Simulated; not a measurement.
```cif
data_structure
_symmetry_space_group_name_H-M 'P 1'
_symmetry_Int_Tables_number 1
_cell_length_a 3.8421
_cell_length_b 3.8421
_cell_length_c 3.8421
_cell_angle_alpha 90.000
_cell_angle_beta 90.000
_cell_angle_gamma 90.000
_cell_volume 56.72
loop_
_atom_site_label
_atom_site_type_symbol
_atom_site_fract_x
_atom_site_fract_y
_atom_site_fract_z
_atom_site_occupancy
Sr1 Sr 0.00000 0.00000 0.00000 1
Fe1 Fe 0.50000 0.50000 0.50000 1
O1 O 0.00000 0.50000 0.50000 1
O2 O 0.50000 0.00000 0.50000 1
O3 O 0.50000 0.50000 0.00000 1
```

Space group Pm-3m; a structure from a database of computed crystals, not necessarily the ambient phase; started from the database_221 prototype, which need not be the ambient phase; spin-polarised.

Theory: DFT PBE, scalar-relativistic, plane waves, PAW.

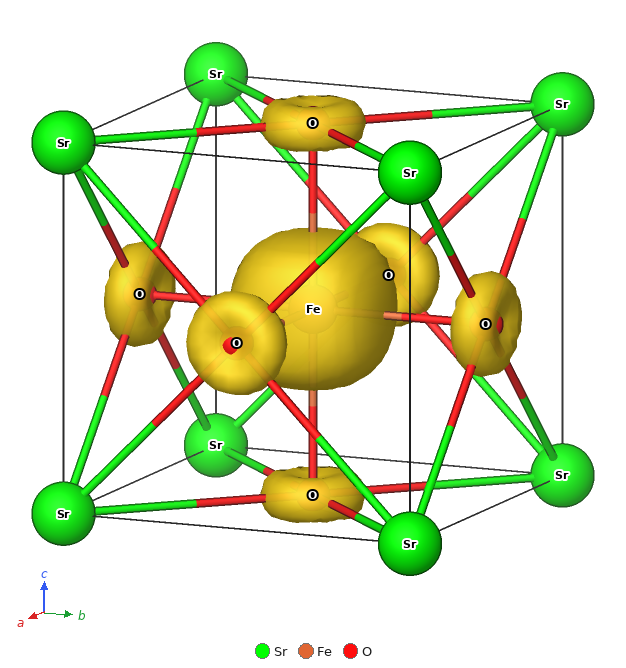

SrFeO3. Isosurface of the spin density (up minus down) at +0.15 e/Å³ (yellow), seen slightly off an axis. Sticks mark near contacts.

Question: Where is the spin, and how is it ordered?

Answer: The spin density sits on Fe: +2.7 μB in one cell of 5 atoms, with smaller moments on other sites: O (up to +0.15 μB): parallel moments, as they must be, since the calculation's own cell holds one magnetic site. The cell of the calculation (5 atoms) carries 3.5 μB of net spin moment.

The PBE cell relaxation behind this (5 atoms in its input) took 65 s of wall time on one thread of Intel Xeon Platinum 8375C (Ice Lake), with a peak memory of 0.51 GiB. The command was `dft run input.yaml --threads 1 --pin off --max-ram 2560MiB --backend cpu --events-out ev --progress --plain --runs-dir out`. The host was shared, so the time is rough. The program was a development build.
